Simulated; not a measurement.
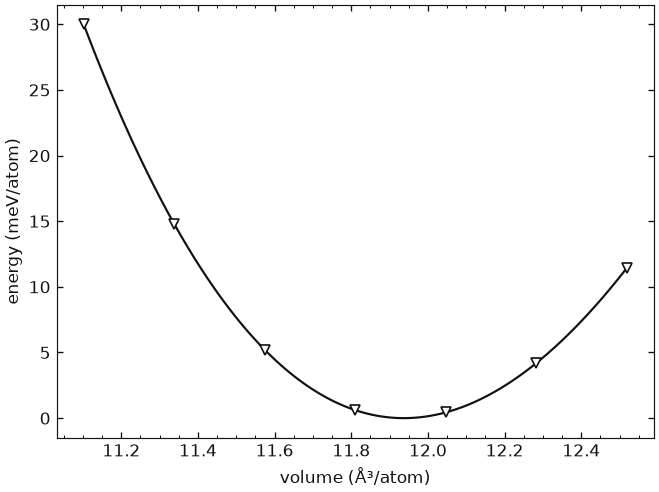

The picture above shows the energy against volume for Cu, space group Fm-3m (No. 225).

The given structure:
```
Cu
1.0
     0.00000    1.80750    1.80750
     1.80750    0.00000    1.80750
     1.80750    1.80750    0.00000
Cu
1
Direct
  0.00000 0.00000 0.00000
```

Computed with an electronic-structure code: plane-wave DFT, no spin polarisation; energies at scaled volumes of the given cell, shape and fractions fixed, counted from the fit's minimum, third-order Birch-Murnaghan fit. Level: PBE.

| setting | value |
| --- | --- |
| k mesh | 13×13×13 |
| occupations | Fermi–Dirac |
| smearing width | 0.05 eV |
| potentials | JTH PAW |
| wave cutoff | 1350 eV |
| density cutoff | 5400 eV |

From this curve and the settings, what does the calculation give for the pressure at the same points?

The pressure falls from 12.38 GPa at volume 11.10 Å³/atom to −6.01 GPa at 12.52 Å³/atom, and changes sign near 11.94 Å³/atom.

```tsv
volume (Å³/atom)	pressure (GPa)
11.10	12.38
11.34	8.33
11.57	4.74
11.81	1.56
12.05	-1.27
12.28	-3.78
12.52	-6.01
```

Cost: the PBE equation of state behind this took 13 s on 2 threads of Arm Neoverse V2. The host was shared, and the program was a development build.
